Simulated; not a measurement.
Consider Cu₃O₂.

```
CELL_PARAMETERS angstrom
4.04596 0.00000 0.00000
0.00000 4.04596 0.00000
0.00000 0.00000 7.34723
ATOMIC_POSITIONS crystal
Cu 0.00000 0.00000 0.00000
Cu 0.50000 0.50000 0.50000
Cu 0.00000 0.50000 0.25000
Cu 0.50000 0.00000 0.75000
Cu 0.50000 0.00000 0.25000
Cu 0.00000 0.50000 0.75000
O 0.00000 0.50000 0.00000
O 0.50000 0.00000 0.50000
O 0.50000 0.00000 0.00000
O 0.00000 0.50000 0.50000
```

Space group I4/mmm; a cell that goes back to a database of computed crystals (as listed there, or changed since), not necessarily the ambient phase.

The calculation used Kohn-Sham DFT of a periodic cell, PBE, built-in PAW.

> Predict the valence pseudo-density and electron localisation function between the atoms.

Cu–O (2.02 Å): ρ at the midpoint is about 0.53 e/Å³; the ELF peaks at about 0.80 in the valence shell of O, 0.6 Å from its nucleus, and is about 0.20 at the midpoint (no localised pair shows between them).

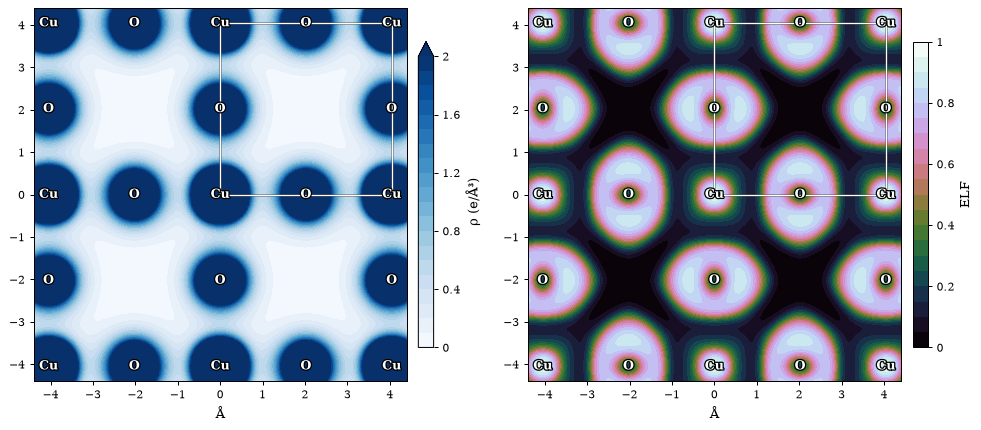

Computed valence pseudo-density and electron localisation function on the (001) plane of the conventional cell, in this order. 

In a PAW calculation such maps are meaningful between the atoms, not at the nuclei.

The PBE single point behind this (5 atoms in its input) took 7.3 s of wall time on 2 threads of Arm Neoverse V1, with a peak memory of 0.43 GiB. Command: `dft run input.yaml --threads 2 --pin off --max-ram 5120MiB --backend cpu --events-out ev --progress --plain --runs-dir out`. The host was shared, and the program was a development build.
